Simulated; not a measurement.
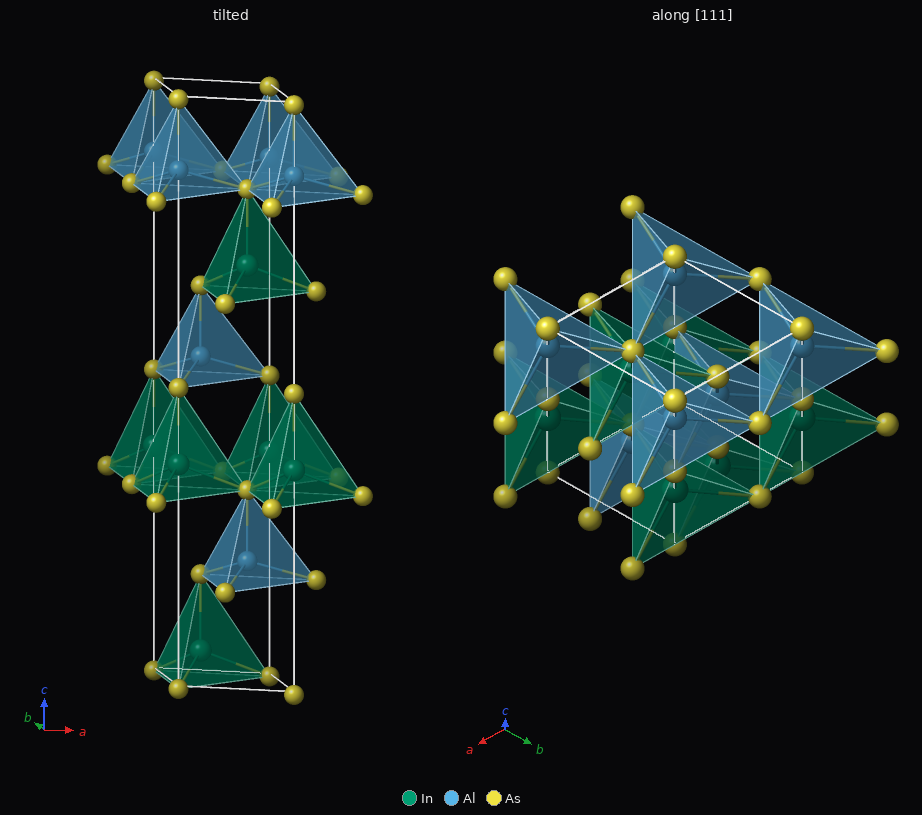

The image is a polyhedral drawing of a crystal, viewed slightly off an axis and along [111]. One conventional unit cell is framed, with atoms on its boundary repeated. A few atoms beyond the faces are included. Cell: a = 4.155 Å, b = 4.155 Å, c = 20.372 Å, α = 90.00°, β = 90.00°, γ = 120.00°.

Caption:

- The solid is AlInAs$_{2}$.
- The space group is R3m (No. 160); the lattice is rhombohedral (trigonal R).
- Cell content: 3 Al, 3 In, 6 As, that is 3 formula units.
- The polyhedra are AlAs4 tetrahedra and InAs4 tetrahedra; they share corners.
- Each In atom has four As in a tetrahedral arrangement at about 2.6 Å around it. Al is linked to four As in a tetrahedral arrangement at about 2.4 to 2.5 Å. As takes two kinds of site: 3a with three In and one Al in a tetrahedral arrangement (about 2.6 Å to In, 2.4 Å to Al); 3a with three Al and one In in a tetrahedral arrangement (about 2.5 Å to Al, 2.6 Å to In).
- The bonds build a three-dimensional framework.

Its origin is a structure listed in the Materials Project, with elements exchanged, so it need not be a known form of the compound. Relaxation method: DFT PBEsol, scalar-relativistic, plane waves, PAW.

Timing: the PBEsol cell relaxation behind this (4 atoms in its input) needed 2.9 min of wall time on one thread of Intel Xeon Platinum 8175M (Skylake/Cascade Lake), with a peak memory of 0.75 GiB. The command was `dft run input.yaml --threads 1 --pin off --max-ram 2560MiB --backend cpu --events-out ev --progress --plain --runs-dir out`. The host was shared with other jobs. The program was a development build.
